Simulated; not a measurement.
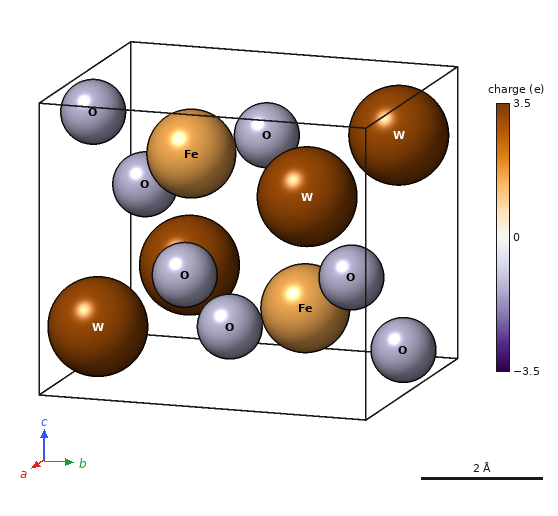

Shown here is a spheres-only view of the crystal, taken slightly off an axis. The simulation cell is outlined; an atom on or near a face, edge or corner is repeated at each equivalent position. The atoms of this FeWO4 cell are coloured by their Bader charge.

Level of theory and settings: unnamed code, DFT, PAW plane waves, PBE+U, 420 eV cutoff, 4×3×4 k-mesh, Fermi-Dirac smearing of 0.12 eV, U_eff = 5.45 eV on Fe d, U_eff = 3.00 eV on W d, collinear spins. The state is antiferromagnetic. The pressure of the cell is 10 GPa.

**Summarise the charge transfer.**

Most positive: W; most negative: O. Charges: about Fe +1.5 e; W +3.1 e; O -1.2 to -1.1 e.

Where the cell comes from: a structure as deposited in the Crystallography Open Database, scaled to 100.1 % of the listed volume. No relaxation was applied. It was the input of a calculation with the program.

At this level of theory the cell isn't at rest (compressed, at 10 GPa and force components up to 0.8 eV/Å), so its distances can differ from those at equilibrium, the more so the softer the solid, and its magnetic state may change on relaxation.

The run behind this (12 atoms in its input) took 2.6 min of wall time on 2 threads (processor not recorded). The program was a development build.
